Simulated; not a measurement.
```
Ta N
1.0
     5.02355    0.00000    0.00000
    -2.51178    4.35052    0.00000
     0.00000    0.00000    2.85256
Ta N
3 3
Direct
  0.33333 0.66667 0.50000
  0.66667 0.33333 0.50000
  0.00000 0.00000 0.00000
  0.39337 0.00000 0.00000
  0.60663 0.60663 0.00000
  0.00000 0.39337 0.00000
```

Space group P-62m; changed on purpose from its base cell (strain -0.030 along x and y, -0.015 along z, atoms carried along); not relaxed (largest force 0.5 eV/Å); computed pressure about 30 GPa in this cell.

Method: DFT PBEsol, scalar-relativistic, plane waves, PAW.

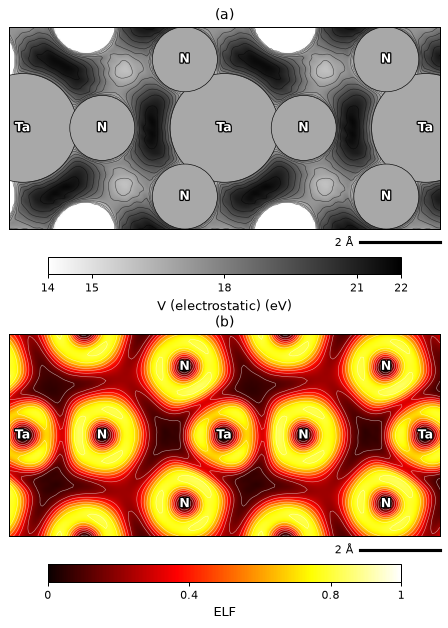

TaN. (a) electrostatic potential energy of an electron; (b) electron localisation function on the (001) plane of the conventional cell. Grey discs cover the atomic cores in the potential map.

Core electrons are frozen (PAW), and the valence fields are smoothed inside the atomic spheres.

> What does the map show?

The section cuts through Ta and N sites. Ta–N (1.98 Å): the ELF peaks at about 0.85 in the valence shell of N, 0.6 Å from its nucleus, and is about 0.30 at the midpoint. The features right at Ta lie inside the PAW spheres, where the map follows smoothed inner orbitals and isn't to be read closely. Outside the cores the potential energy rises away from the atoms and is highest about 1.2 Å from the nearest atoms; its zero is arbitrary.

The PBEsol single point behind this (6 atoms in its input) took 26 s (wall time) on 2 threads of Intel Xeon Platinum 8259CL (Skylake/Cascade Lake), with a peak memory of 0.59 GiB. The command was `dft run input.yaml --threads 2 --pin off --max-ram 5120MiB --backend cpu --events-out ev --progress --plain --runs-dir out`. The host was shared with other jobs. The program was a development build.
